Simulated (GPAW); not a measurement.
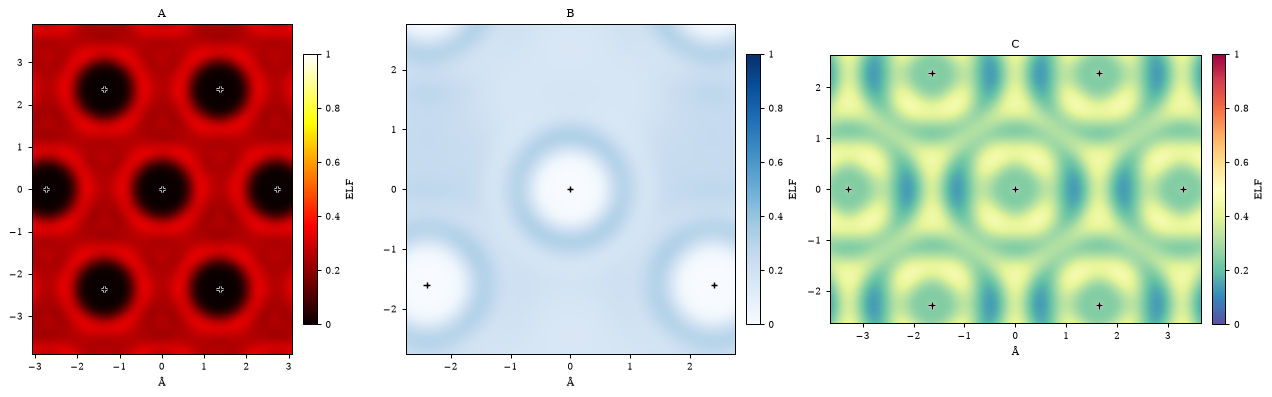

The electron localisation function of 3 systems, each on a plane through atoms (crosses mark nuclei in the plane).

Level of theory: GPAW 26.7.0, Kohn-Sham DFT of a periodic cell, PBE, GPAW PAW data sets (gpaw-data 1.2.1).

System 1: Mo, the (011̄) plane of the conventional cell. Space group I4/mmm; a cell that goes back to a database of computed crystals (as listed there, or changed since), not necessarily the ambient phase; computed pressure about −19 GPa in this cell.

```cif
data_structure
_symmetry_space_group_name_H-M 'P 1'
_symmetry_Int_Tables_number 1
_cell_length_a 3.2943
_cell_length_b 3.2943
_cell_length_c 3.1676
_cell_angle_alpha 90.000
_cell_angle_beta 90.000
_cell_angle_gamma 90.000
_cell_volume 34.38
loop_
_atom_site_label
_atom_site_type_symbol
_atom_site_fract_x
_atom_site_fract_y
_atom_site_fract_z
_atom_site_occupancy
Mo1 Mo 0.00000 0.00000 0.00000 1
Mo2 Mo 0.50000 0.50000 0.50000 1
```

System 2: Rh, the (001) plane of the conventional cell. Space group P6₃/mmc; a cell that goes back to a database of computed crystals (as listed there, or changed since), not necessarily the ambient phase.

System 3: AgRh, the (110) plane of the conventional cell. Space group P-6m2; a cell that goes back to a database of computed crystals (as listed there, or changed since), not necessarily the ambient phase.

```yaml
crystal:
  lattice:
    - [2.77759, 0.00000, 0.00000]
    - [-1.38879, 2.40546, 0.00000]
    - [0.00000, 0.00000, 4.80860]
  atoms:
    - { symbol: Ag, position: [0.00000, 0.00000, 0.50000] }
    - { symbol: Rh, position: [0.66667, 0.33333, 0.00000] }
```

Question: Match each panel to its system.

Answer: Panel A is system 2, Rh: the plane holds Rh. Rh–Rh (2.73 Å): the ELF is about 0.25 at the midpoint; no localised pair shows between them. Panel B is system 3, AgRh: the plane holds Ag and Rh. Ag–Rh (2.89 Å): the ELF is about 0.20 at the midpoint; no shared electron pair shows on this line. Panel C is system 1, Mo: the plane holds Mo. Mo–Mo (2.82 Å): the ELF is about 0.30 at the midpoint; no localised pair shows between them.

Timing: 3 timed runs behind this (PBE single point) took 26 to 32 s of wall time each, on one thread of Arm Neoverse V1 or Arm Neoverse V2. The hosts were shared with other jobs, which can slow a run.
